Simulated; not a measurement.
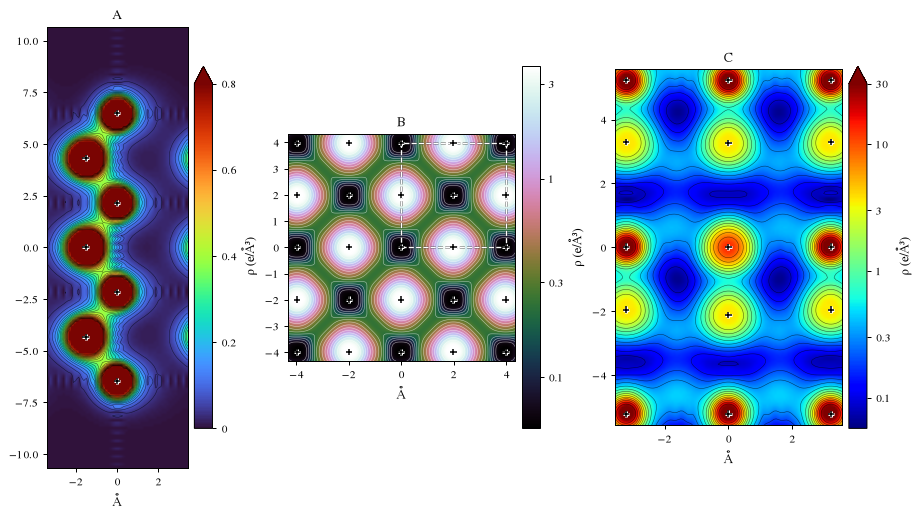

The valence charge density (pseudo) of 3 systems, each on a plane through atoms (crosses mark nuclei in the plane).

Computed with DFT PBEsol, scalar-relativistic, plane waves, PAW.

System 1: GaSb (slab), the (100) plane of the calculation cell, a cut from vacuum to vacuum. Not relaxed (largest force 1.2 eV/Å).

System 2: InGa₁₅N₁₆, the (010) plane of the conventional cell. Space group P3m1; a generated structure, not necessarily the stable one.

```xyz
32
Lattice="6.4094 0.0000 0.0000 -3.2047 -5.5507 0.0000 0.0000 0.0000 -10.4412" Properties=species:S:1:pos:R:3 pbc="T T T"
In    0.0000    0.0000   -5.2079
Ga    0.0000    0.0000   -0.0054
Ga    3.2048   -0.0098   -5.2336
Ga    0.0000   -5.5422   -0.0020
Ga    4.7986   -2.7704   -5.2336
Ga   -1.5950   -2.7796   -0.0020
Ga    1.6109   -2.7704   -5.2336
Ga    1.5950   -2.7796   -0.0020
Ga    1.6179   -0.9341   -2.5747
Ga    1.6167   -0.9334   -7.8691
Ga    4.7915   -0.9341   -2.5747
Ga    4.7928   -0.9334   -7.8691
Ga    0.0000   -3.7005   -2.6257
Ga    0.0000   -3.7005   -7.8325
Ga    3.2047   -3.6825   -2.5747
Ga    3.2048   -3.6840   -7.8691
N     0.0000    0.0000   -3.0915
N     0.0000    0.0000   -8.4759
N     3.2047   -0.0044   -3.2608
N     0.0000   -5.5385   -8.4956
N     4.8032   -2.7732   -3.2608
N    -1.5918   -2.7815   -8.4956
N     1.6062   -2.7732   -3.2608
N     1.5918   -2.7815   -8.4956
N     1.6102   -0.9296   -0.6232
N     1.6970   -0.9797   -5.9308
N     4.7993   -0.9296   -0.6232
N     4.7125   -0.9797   -5.9308
N     0.0000   -3.7005   -0.6649
N     0.0000   -3.7005   -5.8628
N     3.2048   -3.6914   -0.6232
N     3.2048   -3.5913   -5.9308
```

System 3: AlN, the (001) plane of the conventional cell. Space group Fm-3m; a cell that goes back to a database of computed crystals (as listed there, or changed since), not necessarily the ambient phase; computed pressure about 14 GPa in this cell.

Question: Match each panel to its system.

Answer: Panel A is system 1, GaSb: the plane holds Ga and Sb. Ga–Sb (2.65 Å): the density is about 0.41 e/Å³ at the midpoint. Panel B is system 3, AlN: the plane holds Al and N. Al–N (1.99 Å): ρ at the midpoint is about 0.56 e/Å³. Panel C is system 2, InGa₁₅N₁₆: the plane holds In, Ga and N. Ga–N (1.95 Å): ρ is about 0.75 e/Å³ halfway.

Timing: 3 timed runs behind this (inputs of 2 to 32 atoms) took 1.8 s to 2.1 min of wall time each, on 1 to 8 threads of Intel Xeon 6975P-C (Granite Rapids) or Intel Xeon at 2.7 GHz. Of these: PBEsol cell relaxation (2 atoms), 1.8 s on one thread; PBEsol single point (14 atoms), 2.1 min on 2 threads. Launch command of the longest: `dft run input.yaml --threads 2 --pin off --max-ram 5120MiB --backend cpu --events-out ev --progress --plain --runs-dir out`. The times give a sense of scale, and aren't a controlled comparison. The hosts were shared, so the times are rough. The program was a development build.
